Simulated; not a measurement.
System: vacancy (removed S) in ZnS.

The given structure:
```xyz
6
Lattice="1.9231 1.1103 9.4493 -1.9231 1.1103 9.4493 0.0000 -2.2206 9.4493" Properties=species:S:1:pos:R:3 pbc="T T T"
Zn    0.0000    0.0000    0.0000
Zn    0.0000    0.0000    6.3017
Zn    0.0000    0.0000   12.6006
S     0.0000    0.0000    2.3623
S     0.0000    0.0000   14.9649
S     0.0000    0.0000    8.6574
```

Calculation: charge states of a point defect in a periodic supercell, each relaxed, energies over the elements' standard states with the Fermi level at the host's valence band top, point-charge and potential alignment terms added, no band filling term, levels over that top; plane waves with PAW datasets; energies extrapolated to zero smearing. Level: PBE, allowed.

| setting | value |
| --- | --- |
| host atoms in supercell | 42 |
| wave cutoff | 420 eV |
| k mesh | 2×2×2 |
| occupations | Gaussian |
| smearing width | 0.01 eV |
| k shift | (0, 0, 0) (mesh steps) |
| start displacement | 0 Å |
| defect kind | vacancy |
| removed element | S |
| defect place | (0.5279, 0.5279, 0.5279) (fraction of the host cell vector) |
| host gap | 2.057 eV |
| static dielectric xx yy zz | (9.14, 9.14, 9.55) |

Describe the result: the formation energy of each charge state against the Fermi level.

The stable charge changes at 1.18 eV (+2/0) above the valence band top. Of the charges run, the lowest is +2 at the valence band top, +2 at mid-gap and 0 at the conduction band bottom, 2.06 eV higher. Charge +1 is never the lowest although its neighbours on both sides are, a negative-U behaviour. With the Fermi level at mid-gap the formation energy is 3.4 eV against the elements' standard states.

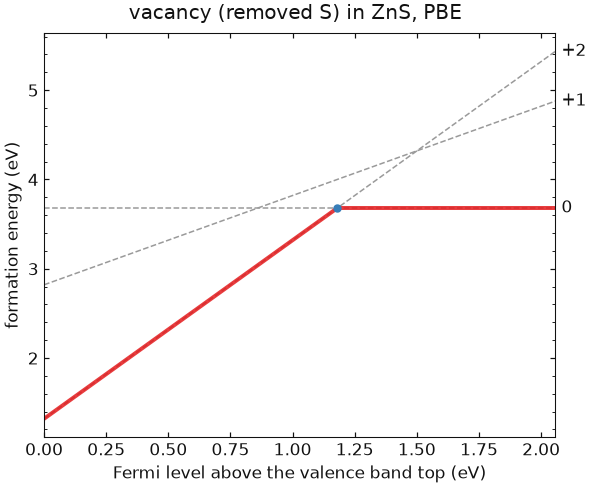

The thick line follows the lowest charge state; the axis spans the host's computed gap.

Note: charged cell in a neutralising background; coarse k mesh; fractional moment from partly filled bands; narrow smearing for a metal; small supercell; symmetry that the supercell leaves at the site kept.

Wall-clock times: PBE single point (42 atoms), 11 s; PBE relaxation (3 runs, 41 atoms), 43 s to 2.3 min each. They ran on 4 threads of Intel Xeon 6975P-C (Granite Rapids). Launch command of the longest: `dft run input.yaml --threads 4 --pin off --max-ram 10240MiB --backend cpu --events-out ev --progress --plain --runs-dir out`. The times give a sense of scale, and aren't a controlled comparison. The machines were shared, so the times are rough. The program was a development build.
